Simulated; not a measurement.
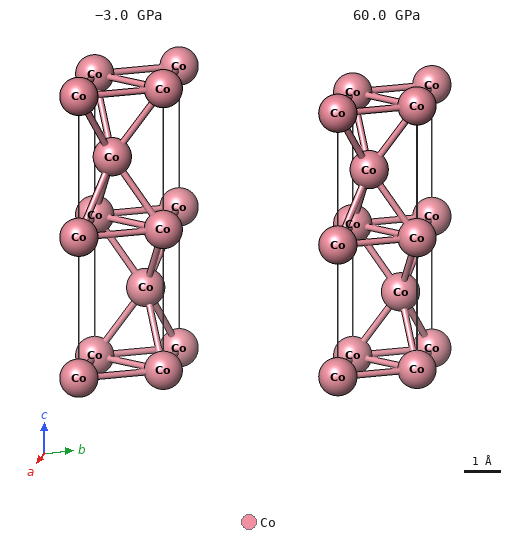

A crystal of Co (set up in P6_3/mmc), relaxed (cell and atoms) at several target pressures. The picture shows the first and the last member. A ball-and-stick model of the cell of the calculation, seen slightly off an axis.

Computed with an electronic-structure code: DFT PBE, scalar-relativistic, plane waves, PAW. Settings: plane-wave cutoff 420 eV; k-point mesh 18 × 18 × 6 at −3.0 to 30.0, 24 × 24 × 6 at 60.0 GPa; occupations gaussian; smearing width 0.1 eV; collinear spin; cell and atoms relaxed; force threshold 0.008 eV/Å.

```
pressure (GPa)  volume (Å³/atom)  a (Å)  c (Å)
          −3.0            11.036  2.504  8.132
           0.0            10.878  2.492  8.093
           3.0            10.732  2.481  8.056
           8.0            10.512  2.464  7.999
          15.0            10.241  2.443  7.927
          30.0                 ?      ?      ?
          60.0             9.070  2.347  7.606
```

Fill in the missing row.

Answer. Murnaghan's form V = V₀(1 + B′P/B₀)^(−1/B′), with V₀ = 10.878 Å³ from the row at zero pressure, fits the other rows with B₀ = 217 GPa and B′ = 4.34 (largest miss 0.002 Å³). At 30.0 GPa it gives 10.878 × (1 + 4.34 × 30.0/217)^(−1/4.34) = 9.762 Å³ per atom. The calculation gives 9.766 Å³/atom (a = 2.405 Å, c = 7.796 Å). The estimate is 0.004 Å³/atom too low. From the first member to the last: Co–Co 2.495 → 2.335 Å, Co–Co 2.504 → 2.347 Å.

The whole series:

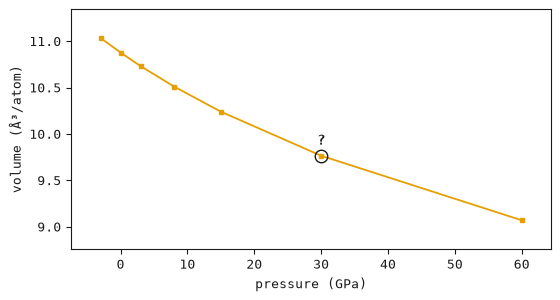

The cells carry a magnetic moment (6.9 to 6.2 μB per cell, summed over the sites, first to last member); only the order that this cell allows was tried.

Time and hardware: 7 of the runs behind this (inputs of 4 atoms) took 2.9 to 5.8 min of wall time each (median 3.5 min), on one thread of Arm Neoverse V2. For example: PBE cell relaxation, 5.8 min. Launch command: `dft run input.yaml --threads 1 --pin off --max-ram 2560MiB --backend cpu --events-out ev --progress --plain --runs-dir out`. The hosts were shared, and the program was a development build.
